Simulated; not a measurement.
System: SrLi2GeS4, space group I-42m (No. 121), 8 atoms in the primitive cell, relaxed with r2SCAN; a = 6.561 Å, c = 7.825 Å (tetragonal axes). Starting point: PBE, built-in PAW set, no spin polarisation, no spin-orbit coupling, 4×4×4 k mesh, 420 eV cutoff, fixed occupations. Many-body step: G0W0 with empty bands 502, screening cutoff 120 eV and frequency treatment contour deformation.

In PBE the smallest gap over these k points is 2.19 eV, with direct gaps of 2.19 eV at Z, 3.57 eV at N and 3.66 eV at Γ.

Q: What does G0W0 give?

A: Over the k points that were corrected, the smallest gap goes from 2.19 eV in PBE (direct at Z) to 3.69 eV in G0W0 (direct at Z), a change of +1.50 eV (+69 %). Counted from the valence top, the lowest empty level moves by +1.50 eV at Z, +1.61 eV at N and +1.49 eV at Γ; over the 12 points that were corrected the shifts run from +1.49 to +1.66 eV: a spread of 0.17 eV on a mean of 1.59 eV, so one scissor shift describes this level well. The quasiparticle weight (renormalisation factor) lies between 0.76 and 0.80 for the top filled and first empty levels.

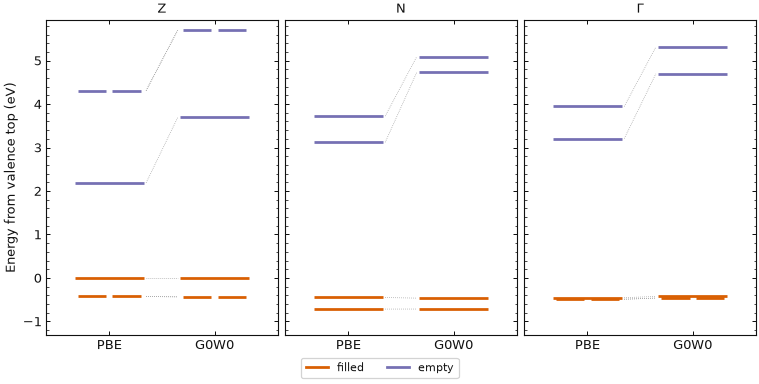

Levels at Z, N and Γ in PBE and in G0W0, each set counted from its own valence top. Degenerate partners of corrected states are drawn at the same energy. In reduced coordinates of the cell that was run, Z is (0.5, 0.5, −0.5) and N is (0, 0.5, 0).

```csv
k point,PBE direct gap (eV),G0W0 direct gap (eV)
Z,2.19,3.69
N,3.57,5.20
Γ,3.66,5.12
```

Spin-orbit coupling is left out, which matters for Ge. The k mesh is thin for GW. Bands, cutoffs and mesh are finite, so these values aren't at the basis limit.
